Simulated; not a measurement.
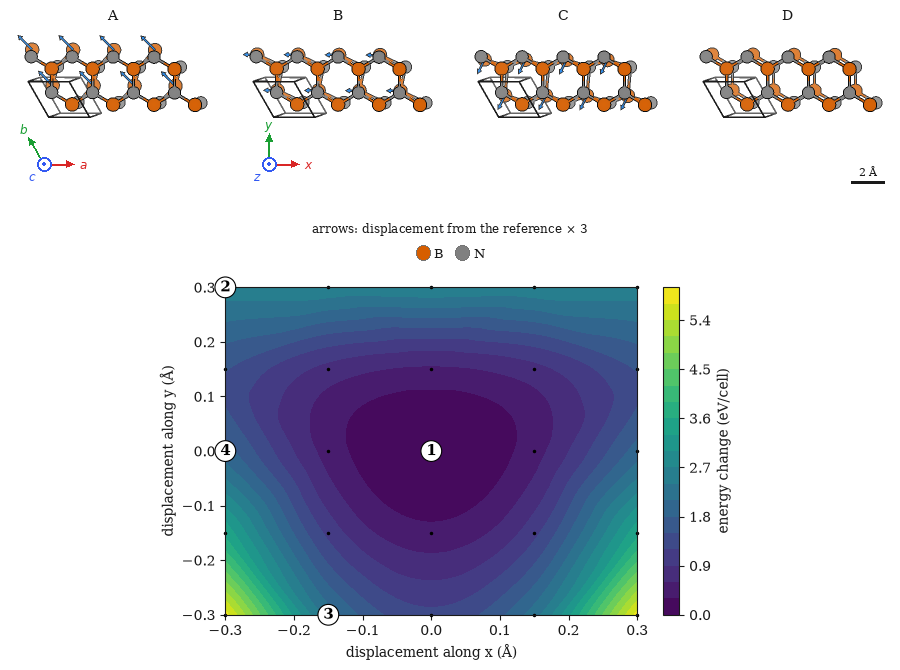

Solid BN (P6_3/mmc): a B atom (one in each cell of 4 atoms) is moved over the plane of the Cartesian directions x and y, all else fixed. The map is interpolated between the computed points (dots). The frames are shuffled; each belongs to one numbered point. A ball-and-stick model of the cell of the calculation, repeated 4 × 2 × 1 with one cell outlined, seen nearly along the normal of the scanned plane. Blue arrows: displacements from the reference.

All numbers below come from an electronic-structure code, DFT PBE, scalar-relativistic, plane waves, PAW. (plane-wave cutoff 420 eV; k-point mesh 12 × 12 × 4; occupations gaussian; smearing width 0.05 eV; no spin polarisation). Energies (free energies at the smearing named) are counted from the cell as listed in its source, which wasn't relaxed.

Question: Which frame belongs to which numbered point?

Answer: Point 1 is frame D, at (0.00, 0.00) and 0.00 eV/cell; 2 is frame A, at (−0.30, 0.30) and 2.58 eV/cell; 3 is frame C, at (−0.15, −0.30) and 2.27 eV/cell; 4 is frame B, at (−0.30, 0.00) and 1.94 eV/cell. In pairs of (displacement along x (Å); displacement along y (Å)): the lowest computed point lies at (0.00, 0.00) (0.00 eV/cell), the highest at (−0.30, −0.30), (0.30, −0.30) (5.82 eV/cell).

Limits of the set-up: without a dispersion correction the spacing of layers or molecules that only dispersion holds together is unreliable.

Run times: 15 of the runs behind this (PBE single point; inputs of 4 atoms) took 1.6 to 15 s of wall time each (median 9 s), on one thread of AMD EPYC 7R43 (Zen 3). Launch command: `dft run input.yaml --threads 1 --pin off --max-ram 2560MiB --backend cpu --events-out ev --progress --plain --runs-dir out`. The hosts were shared, and the program was a development build.
